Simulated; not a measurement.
WN2: single-point calculation

WN2 (P-6m2, 3 atoms in the cell), computed with DFT PBEsol, scalar-relativistic, plane waves, PAW, no spin polarisation.

The structure derives from a Materials Project entry. Figures and captions count atoms from 1; the log counts them from 0 in places.

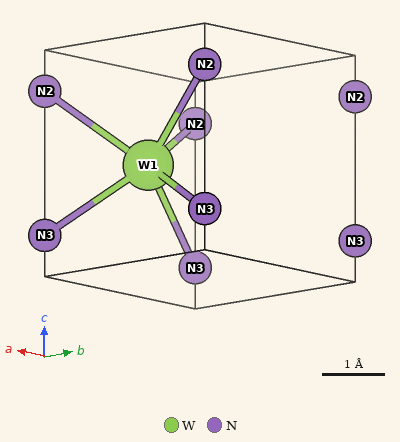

*The structure as given in the input (ball-and-stick view of the cell of the calculation, seen at an oblique angle; atoms are numbered from 1 in the order of the input).*

The input:
```yaml
crystal:
  lattice:
    - [2.9164117219, 0.0, 0.0]
    - [-1.4582058609, 2.525686639, 0.0]
    - [0.0, 0.0, 3.90110873]
  atoms:
    - { symbol: W, position: [0.66666667, 0.33333333, 0.5] }
    - { symbol: "N", position: [0.0, 0.0, 0.81824904] }
    - { symbol: "N", position: [0.0, 0.0, 0.18175096] }
basis:
  ecutwfc: 420
kpoints:
  mp_grid: { grid: [6, 6, 6] }
hamiltonian:
  xc: pbesol
scf:
  occupations: { method: gaussian, width: 0.1 }
output:
  forces: true
  stress: true
  eigenvalues: true
```

Command:
```bash
dft run input.yaml --threads 2 --pin off --max-ram 5120MiB --backend cpu --events-out ev --progress --plain --runs-dir out
```

What the program printed:
```
Engine: dft, aarch64-unknown-linux-gnu
Pseudopotentials: kind: paw
Pseudopotential: W, paw, valence charge 14, recommended cutoff 420 eV (normal), W.paw
Pseudopotential: N, paw, valence charge 5, recommended cutoff 420 eV (normal), N.paw
Functional definition: PBEsol
  exchange = pbesol_x
  correlation = pbesol_c
Crystal: 3 atoms, lattice volume = 28.735 Å³
Basis set: ecut = 420 eV, 565 PW (Γ), exchange–correlation on 40×40×54 points (8 copies of the dense FFT grid, shifted against one another)
Bands: 16, of which v1, the nominal top of the filled ones, is band 12 counted from 1 (11 counted from 0)
Symmetry: 12 space group operations
Space group: P-6m2 (ITA 187), of the structure as read, at distance tolerance 3.1e-5 Å
k-points: 28 of 216 (time reversal used)
Non-local potential: W, projectors of the file, l = 0: 3, l = 1: 2, l = 2: 2, l = 3: 1
Non-local potential: N, projectors of the file, l = 0: 2, l = 1: 2, l = 2: 1
PAW form: soft (Blöchl's): semilocal exchange-correlation on the pseudo side does not see the compensation charge
PAW frozen core: W, regenerated for the run's functional, and the local potential with it (the file was generated under x = pbe(κ = 0.804, μ = 0.2195149727645171), c = pbe(β = 0.06672455060314922))
PAW frozen core: N, regenerated for the run's functional, and the local potential with it (the file was generated under x = pbe(κ = 0.804, μ = 0.2195149727645171), c = pbe(β = 0.06672455060314922))
PAW one-centre angular grid: W, 590 points (default); XC on 64 Gauss nodes
PAW one-centre angular grid: N, 110 points (default); XC on 64 Gauss nodes
Initial density: superposition of atomic densities (neutral atoms: chi_scale 0, normalization atom), corrected by the library's trained network
Initial wavefunctions: pseudopotential atomic-orbital guess
Functional: x = pbesol(κ = 0.804, μ = 0.12345679012345678), c = pbesol(β = 0.046)
SCF iter   1: F=—  HF=-11014.952495 eV  |F-HF|=—  |Δ(HF+E_count)|=         —  Δρ=1.98e-2  dr2=1.01e-1  ethr=1.77e-3  ⟨swp⟩=5.6  Hψ=2359  notcnv=0
preconditioner: auto → none  [insulator: Δε(μ)=1.149 eV  Ē_g=11.797 eV  σ=0.100 eV  W_gap=1.00  n_scr=8 (ndim 8)  ℏωp=27.7 eV  f_vac=0.001  D(μ)=0.00/eV (n_scr^D=0)  ε∞_Penn≈6.5]
SCF iter   2: F=—  HF=-11014.936149 eV  |F-HF|=—  |Δ(HF+E_count)|=   1.63e-2  Δρ=7.23e-3  dr2=1.39e-2  ethr=4.22e-4  ⟨swp⟩=1.6  Hψ=690  notcnv=0
SCF iter   3: F=—  HF=-11014.933999 eV  |F-HF|=—  |Δ(HF+E_count)|=   2.15e-3  Δρ=9.01e-4  dr2=1.22e-4  ethr=5.80e-5  ⟨swp⟩=2.4  Hψ=579  notcnv=0
SCF iter   4: F=—  HF=-11014.933995 eV  |F-HF|=—  |Δ(HF+E_count)|=   3.87e-6  Δρ=1.30e-4  dr2=4.00e-6  ethr=5.10e-7  ⟨swp⟩=2.2  Hψ=662  notcnv=0
SCF iter   5: F=—  HF=-11014.933997 eV  |F-HF|=—  |Δ(HF+E_count)|=   1.83e-6  Δρ=3.58e-5  dr2=1.66e-7  ethr=1.67e-8  ⟨swp⟩=2.1  Hψ=663  notcnv=0
SCF iter   6: F=-11014.933997 eV  HF=-11014.933997 eV  |F-HF|=4.00e-10  |Δ(HF+E_count)|=   5.41e-9  Δρ=7.94e-6  dr2=5.06e-9  ethr=4.17e-10  ⟨swp⟩=6.4  Hψ=2086  notcnv=0
SCF 1 converged in 6 iterations: F = -11014.933997 eV  dr2 = 5.06e-9
  greatest PAW one-centre occupation: 1.000 electrons in one spin orbital (limit 2), on the W atom at site 0 (counted from 0), in its partial waves of l = 0
SCF converged after 6 iterations
Free energy (F): -11014.933997 eV
Harris-Foulkes:  -11014.933997 eV  (|F-HF|=4.00e-10)
Internal energy: -11014.933997 eV  (E = F + TS)
E sigma→0 (E₀):  -11014.933997 eV
Fermi energy:    18.176431 eV
--- Per-component energies (eV) ---
  E_band       = -90.274151
  E_kinetic    = 713.978108
  E_local      = -1063.372773  (includes V_loc(G=0)·N_el)
  E_nonlocal   = 92.838866
  E_hartree    = 361.068900
  E_xc         = -384.287622
  E_vxc        = -390.668431  (∫ρ·V_xc dr)
  E_paw        = -8680.699902  (= ΣΔE_a)
  E_vpaw       = -165.188312  (= ΣTr[D̂ρ^β])
  E_aug_tail   = 0.000139  (compensation charges beyond the density's cutoff)
  E_ewald      = -2054.737703
  E_core_change = 0.277990  (= ΣΔE_core)
  E_smearing   = -0.000000  (= −TS)
  E_closure    = 0.000000  (closes the sum)
  Σ components = -11014.933997   (vs F -11014.933997, Δ=0.00e0)
--- Forces (eV/Å), atoms counted from 1 ---
  atom   1  W      0.00000000     0.00000000     0.00000000
  atom   2  N     -0.00000000     0.00000000    -0.01283566
  atom   3  N     -0.00000000     0.00000000     0.01283566
  max |Σ_I F_I| component: 2.59e-16 eV/Å
--- Stress (GPa, compression-positive) ---
       -6.112177       0.000000       0.000000
        0.000000      -6.112177       0.000000
        0.000000       0.000000      -5.851583
  P = ⅓ Tr σ = -6.0253 GPa (-60.253 kbar)
--- Band table (eV; the first three rows and the last of 28) ---
  k-point 0: bands = ["-57.1317", "-21.3724", "-21.1534", "-21.1534", "-3.1433", "5.6451", "6.2811", "11.4482", "11.4482", "15.4401", "15.4401", "16.3664", "18.8860", "18.8860", "21.0100", "21.8261"]
  k-point 1: bands = ["-57.1316", "-21.3822", "-21.1529", "-21.1529", "-2.9378", "3.9352", "8.1921", "11.6006", "11.6006", "14.8763", "14.8763", "16.1490", "19.3862", "19.3862", "21.1131", "21.7711"]
  k-point 2: bands = ["-57.1314", "-21.4017", "-21.1522", "-21.1522", "-2.4364", "2.3524", "10.3957", "12.0373", "12.0373", "13.8626", "13.8626", "15.2565", "19.9357", "19.9357", "21.6808", "21.9273"]
  k-point 27: bands = ["-57.0649", "-21.7933", "-21.6845", "-21.2107", "-1.7072", "4.0561", "8.6950", "10.1313", "11.3964", "13.7524", "13.8629", "17.5560", "19.1261", "19.3634", "21.9038", "23.1420"]
```

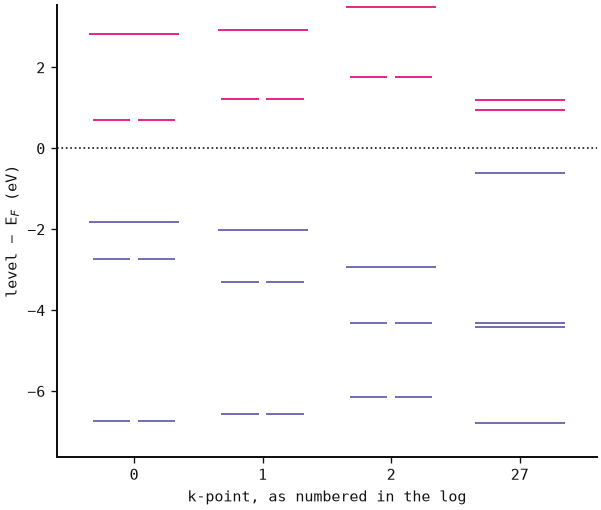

*Kohn–Sham levels near the Fermi level (dotted) at the few k-points that the log prints; levels within 0.02 eV of each other stand side by side.*

Among these points the highest filled and lowest empty levels are 1.33 eV apart; the gap on the full mesh, 1.24 eV, has an edge at a point that isn't printed.

Results in brief:

```json
{"quantity": "outcome", "value": "converged"}
{"quantity": "space group (tolerance 0.01 Å)", "value": "P-6m2 (187)"}
{"quantity": "electrons treated", "value": "24"}
{"quantity": "free energy", "value": "−11014.9340 eV"}
{"quantity": "Fermi energy", "value": "18.176 eV"}
{"quantity": "gap on the k-point mesh", "value": "1.24 eV"}
{"quantity": "pressure", "value": "−6.03 GPa"}
{"quantity": "largest force (length of the vector)", "value": "0.013 eV/Å"}
{"quantity": "hardware", "value": "2 threads of Arm Neoverse V2, 24 GiB of memory available, shared host"}
{"quantity": "wall time", "value": "0.71 s (CPU time 1.2 s)"}
{"quantity": "peak memory", "value": "0.28 GiB"}
```

Remarks:

Spin–orbit coupling is left out, which matters for W. The cell is under a tension of 6.0 GPa at this level, so it is not at its volume of zero pressure.
